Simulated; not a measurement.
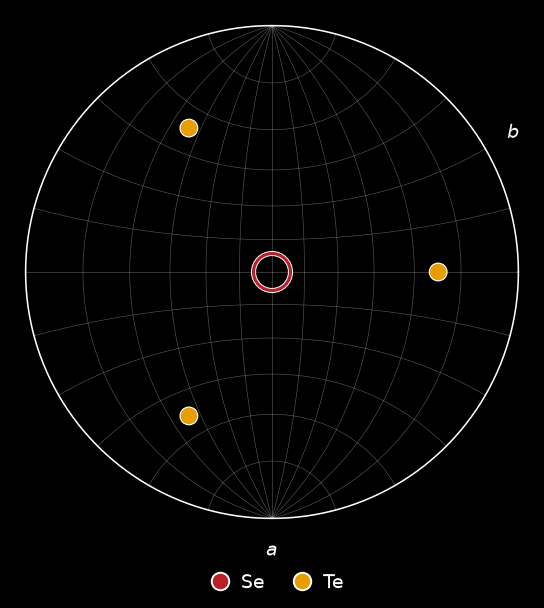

Crystal: Cd2TeSe, the input geometry of an electronic-structure calculation (not necessarily at equilibrium). Directions from one cadmium atom at (2/3, 1/3, 0.328) to its bonded neighbours, in stereographic projection down c (filled: above the plane of the page or in it, open: below). Geometry calculated from the standardised cell; symmetry tolerance 0.002 Å.

Neighbours are counted up to 3.22 Å for Se, 3.44 Å for Te.

```yaml
crystal:
  lattice:
    - [4.49447, 0.00000, 0.00000]
    - [-2.24724, 3.89233, 0.00000]
    - [0.00000, 0.00000, 21.99562]
  atoms:
    - { symbol: Cd, position: [0.66667, 0.33333, 0.32830] }
    - { symbol: Cd, position: [0.33333, 0.66667, 0.17165] }
    - { symbol: Te, position: [0.33333, 0.66667, 0.04264] }
    - { symbol: Se, position: [0.66667, 0.33333, 0.20742] }
    - { symbol: Cd, position: [0.33333, 0.66667, 0.66163] }
    - { symbol: Cd, position: [0.00000, 0.00000, 0.50498] }
    - { symbol: Te, position: [0.00000, 0.00000, 0.37597] }
    - { symbol: Se, position: [0.33333, 0.66667, 0.54075] }
    - { symbol: Cd, position: [0.00000, 0.00000, 0.99496] }
    - { symbol: Cd, position: [0.66667, 0.33333, 0.83831] }
    - { symbol: Te, position: [0.66667, 0.33333, 0.70930] }
    - { symbol: Se, position: [0.00000, 0.00000, 0.87408] }
```

> How many neighbours are there, and at what angles?

4: 1 Se at 2.66 Å, 3 Te at 2.80 Å. Angles between bonds: 107° (3×), 112° (3×).

> What is the site's symmetry in the crystal?

Point group 3m (C3v), order 6: one threefold axis, three mirror planes. In No. 160, R3m, hexagonal axes this is Wyckoff position 3a.

The r2SCAN single point behind this (4 atoms in its input) took 54 s (wall time) on 2 threads (processor not recorded). The program was a development build.
